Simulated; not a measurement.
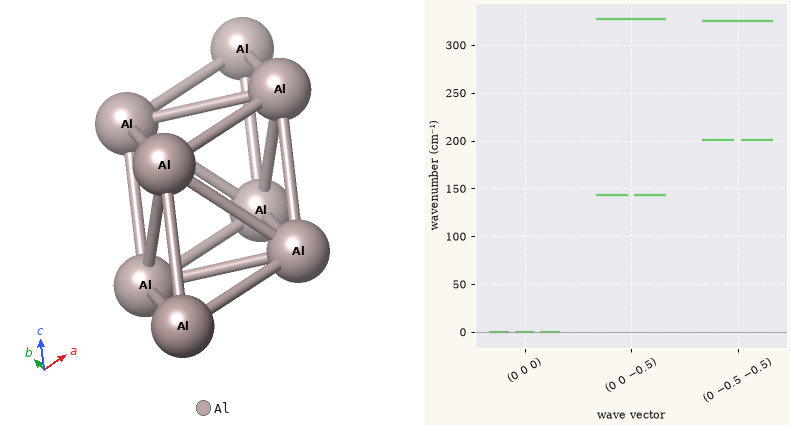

**Figure.** Phonon frequencies at several wave vectors (in fractions of the reciprocal vectors of the given cell) for Al, space group Fm-3m (No. 225). Imaginary frequencies are drawn as negative. The cell is drawn beside the plot.

No frequency is imaginary, so the structure is stable to these displacements at the wave vectors computed. The highest mode among the wave vectors computed lies at 327.3 cm⁻¹, at (0 0 −0.5).

Method: harmonic phonon frequencies at the irreducible points of a q mesh with atoms at rest in the given cell, q in fractions of the reciprocal cell vectors, no long-range term at q = 0, imaginary frequencies are negative, the first points where there are many; plane waves with PAW datasets. Level: PBEsol, no spin polarisation.

- wave cutoff: 420 eV
- k mesh: 20×20×20
- occupations: Fermi–Dirac
- smearing width: 0.15 eV
- pressure: 0 GPa
- phonon method: linear response
- q mesh: 2×2×2

The given structure:
```yaml
crystal:
  lattice:
    - [0.00000, 2.00823, 2.00823]
    - [2.00823, 0.00000, 2.00823]
    - [2.00823, 2.00823, 0.00000]
  atoms:
    - { symbol: Al, position: [0.00000, 0.00000, 0.00000] }
```

Caveats: levels loosely converged; metal sensitive to the k mesh.

Cost: the PBEsol phonon run behind this needed 38 s of wall time on one thread of Intel Xeon Platinum 8175M (Skylake/Cascade Lake), with a peak memory of 0.76 GiB. Launch command: `dft run input.yaml --threads 1 --pin off --max-ram 3072MiB --backend cpu --events-out ev --progress --plain --runs-dir out`. The host was shared, and the program was a development build.
